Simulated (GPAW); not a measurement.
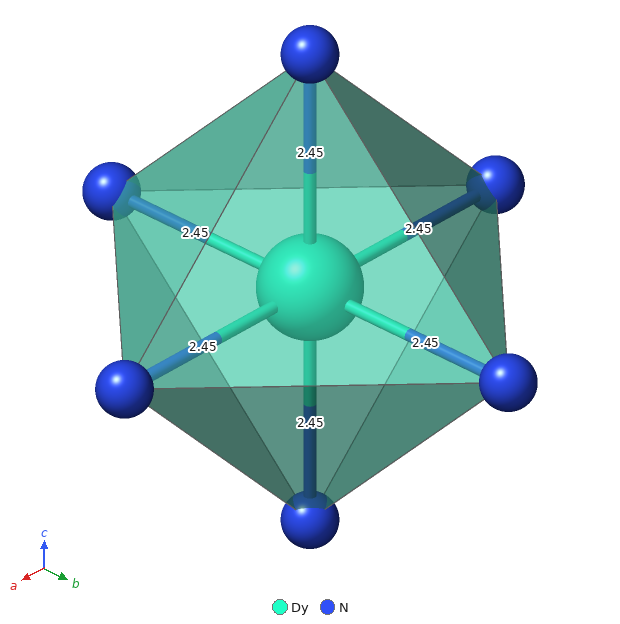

The DyN6 unit about Dy in DyN. Origin: an entry of the Crystallography Open Database, as set up for an electronic-structure calculation.

DyN, space group Fm-3m (No. 225), a = 4.905 Å, b = 4.905 Å, c = 4.905 Å, α = 90.00°, β = 90.00°, γ = 90.00°

| site | Wyckoff | x | y | z |
| --- | --- | --- | --- | --- |
| Dy | 4a | 0.0000 | 0.0000 | 0.0000 |
| N | 4b | 0.5000 | 0.0000 | 0.0000 |

Give the distortion indices.

It is closest to the octahedron.

| measure | value |
| --- | --- |
| mean bond length | 2.453 Å |
| bond-length distortion index (Baur) | 0.000 |
| effective coordination number (Hoppe) | 6.00 |
| shape measure against the octahedron | 0.00 |
| shape measure against the trigonal prism | 16.74 |
| centre off the ligands' centroid by | 0.00 Å |
| polyhedral volume | 19.67 Å³ |
| quadratic elongation | 1.000 |
| bond-angle variance | 0.0 deg² |

Cost: the PBE single point behind this (2 atoms in its input) took 91 s of wall time on one thread of Intel Xeon Platinum 8375C (Ice Lake). The host was shared with other jobs.
